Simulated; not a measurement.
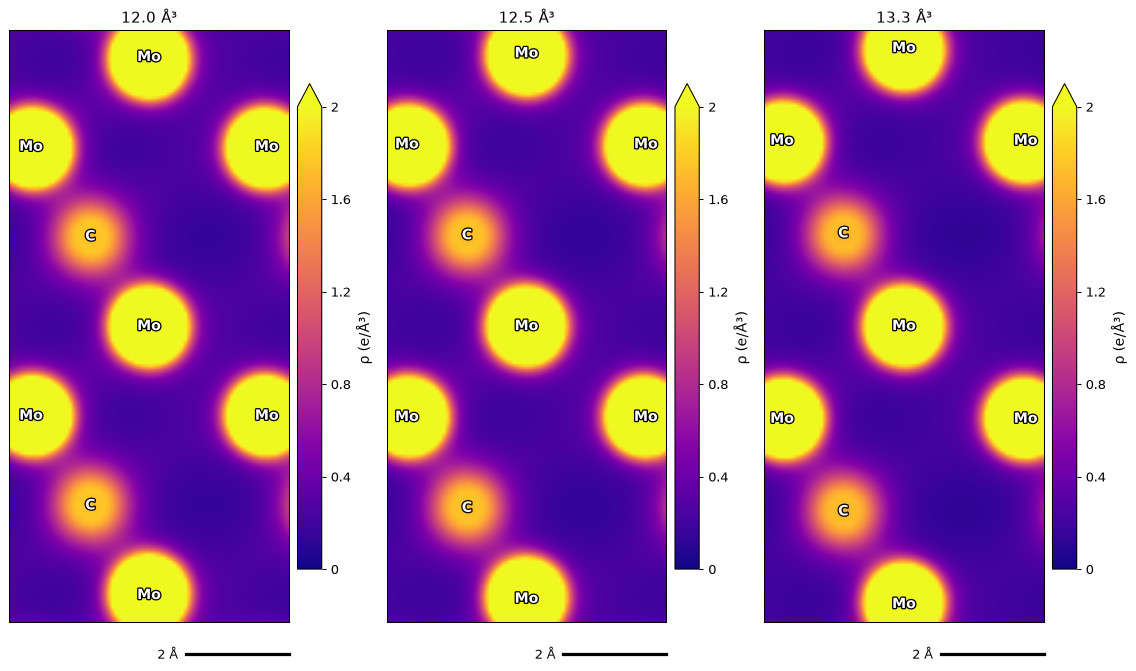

Mo$_{2}$C. The valence charge density (pseudo) of cells scaled evenly to different volumes (given per atom above each panel), on the (110) plane of each (indices in the axes of the cell below), at one length scale and on one colour scale.

A structure from a database of computed crystals, not necessarily the ambient phase.

These are results of Kohn-Sham DFT of a periodic cell, PBE, built-in PAW, not measurements.

The largest cell:

```yaml
crystal:
  lattice:
    - [3.11599, 0.00000, 0.00000]
    - [-1.55799, 2.69852, 0.00000]
    - [0.00000, 0.00000, 4.72994]
  atoms:
    - { symbol: Mo, position: [0.66667, 0.33333, 0.75023] }
    - { symbol: Mo, position: [0.33333, 0.66667, 0.24977] }
    - { symbol: C, position: [0.00000, 0.00000, 0.50000] }
```

| volume (Å³/atom) | Mo–C contact in the plane (Å) | ρ at its midpoint (e/Å³) | pressure (GPa) | 
| --- | --- | --- | --- |
| 12.01 | 2.083 | 0.793 | 15.6 | 
| 12.51 | 2.112 | 0.747 | 2.0 | 
| 12.76 | 2.126 | ? | ? | 
| 13.26 | 2.153 | 0.687 | −13.8 | 

> Estimate the missing row, and compare with the calculation.

Over the known rows ln ρ falls by 2.05 per Å of Mo–C distance (a least-squares line), which gives 0.726 e/Å³ at 2.126 Å; the calculation gives 0.726 e/Å³. For the pressure, a straight line in volume between the neighbouring rows gives −3.3 GPa; the calculation gives −3.9, lower because pressure rises ever faster on compression.

Timing: 4 timed runs behind this (PBE single point; inputs of 3 atoms) took 1.9 to 3.2 s of wall time each, on 2 threads of Intel Xeon at 2.7 GHz. Launch command: `dft run input.yaml --threads 2 --pin off --max-ram 5120MiB --backend cpu --events-out ev --progress --plain --runs-dir out`. The hosts were shared, and the program was a development build.
